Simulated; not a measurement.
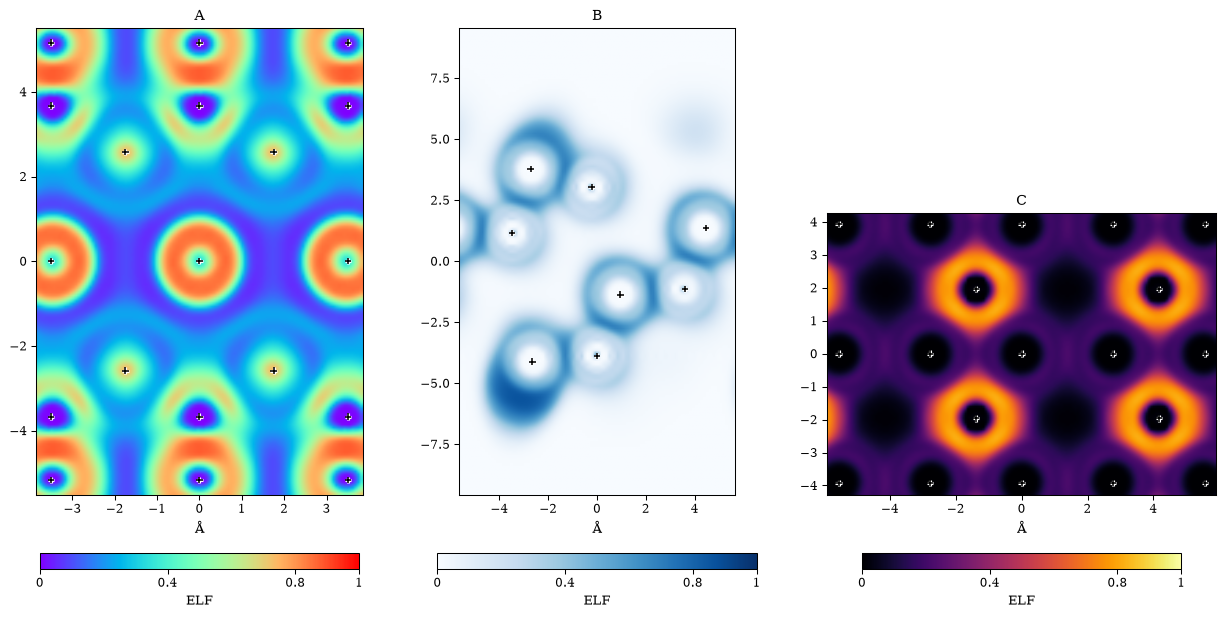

The electron localisation function of 3 systems, each on a plane through atoms (crosses mark nuclei in the plane).

Theory: DFT PBEsol, scalar-relativistic, plane waves, PAW.

System 1: YNi2B2C, the (100) plane of the conventional cell. Space group I4/mmm; a structure from a database of computed crystals, not necessarily the ambient phase; computed without spin polarisation.

```
CELL_PARAMETERS angstrom
3.50168 0.00000 0.00000
0.00000 3.50168 0.00000
0.00000 0.00000 10.32946
ATOMIC_POSITIONS crystal
Y 0.00000 0.00000 0.50000
Y 0.50000 0.50000 0.00000
Ni 0.00000 0.50000 0.25000
Ni 0.50000 0.00000 0.75000
Ni 0.50000 0.00000 0.25000
Ni 0.00000 0.50000 0.75000
B 0.00000 0.00000 0.14448
B 0.50000 0.50000 0.64448
B 0.00000 0.00000 0.85552
B 0.50000 0.50000 0.35552
C 0.00000 0.00000 0.00000
C 0.50000 0.50000 0.50000
```

System 2: Zn3P2, the (011̄) plane of the conventional cell. Space group Pn-3m; changed on purpose from its base cell (volume × 0.97); computed pressure about 3 GPa in this cell.

System 3: GaSb (slab), the (100) plane of the calculation cell, a cut from vacuum to vacuum. 

```yaml
crystal:
  lattice:
    - [4.32129, 0.00000, 0.00000]
    - [0.00000, 10.58496, 0.00000]
    - [0.00000, 0.00000, 24.97959]
  atoms:
    - { symbol: Ga, position: [0.50000, 0.60446, 0.33996] }
    - { symbol: Sb, position: [0.50000, 0.40510, 0.28640] }
    - { symbol: Ga, position: [0.00000, 0.33456, 0.34595] }
    - { symbol: Sb, position: [0.00000, 0.08468, 0.33671] }
    - { symbol: Ga, position: [0.50000, 0.04047, 0.39413] }
    - { symbol: Sb, position: [0.50000, 0.78089, 0.41038] }
    - { symbol: Ga, position: [0.00000, 0.67484, 0.45560] }
    - { symbol: Sb, position: [0.00000, 0.42531, 0.44661] }
    - { symbol: Ga, position: [0.50000, 0.34547, 0.49805] }
    - { symbol: Sb, position: [0.50000, 0.09426, 0.49918] }
    - { symbol: Ga, position: [0.00000, 0.00607, 0.54776] }
    - { symbol: Sb, position: [0.00000, 0.75624, 0.55582] }
    - { symbol: Ga, position: [0.50000, 0.69371, 0.61192] }
    - { symbol: Sb, position: [0.50000, 0.43833, 0.59918] }
    - { symbol: Ga, position: [0.00000, 0.31360, 0.62321] }
    - { symbol: Sb, position: [0.00000, 0.07722, 0.65228] }
    - { symbol: Ga, position: [0.50000, 0.94901, 0.68082] }
    - { symbol: Sb, position: [0.50000, 0.72579, 0.71604] }
```

Match each panel to its system.

Panel A is system 1, YNi2B2C: the plane holds Y, Ni, B and C. B–C (1.49 Å): the ELF peaks at about 0.90 between the atoms. Panel B is system 3, GaSb: the plane holds Ga and Sb. Ga–Sb (2.65 Å): the ELF peaks at about 0.70 between the atoms. Panel C is system 2, Zn3P2: the plane holds Zn and P. Zn–P (2.41 Å): the ELF peaks at about 0.80 in the valence shell of P, 0.8 Å from its nucleus, and is about 0.55 at the midpoint.

Wall time of the runs: PBEsol single point (10 atoms), 3.1 s on 2 threads of AMD EPYC 9R45 (Zen 5); PBEsol cell relaxation (6 atoms), 1.8 min on 2 threads of Arm Neoverse V2; PBEsol relaxation (18 atoms), 13 min on 2 threads of AMD EPYC 9R45 (Zen 5). Launch command: `dft run input.yaml --threads 2 --pin off --max-ram 5120MiB --backend cpu --events-out ev --progress --plain --runs-dir out`. The times give a sense of scale, and aren't a controlled comparison. The hosts were shared with other jobs. The program was a development build.
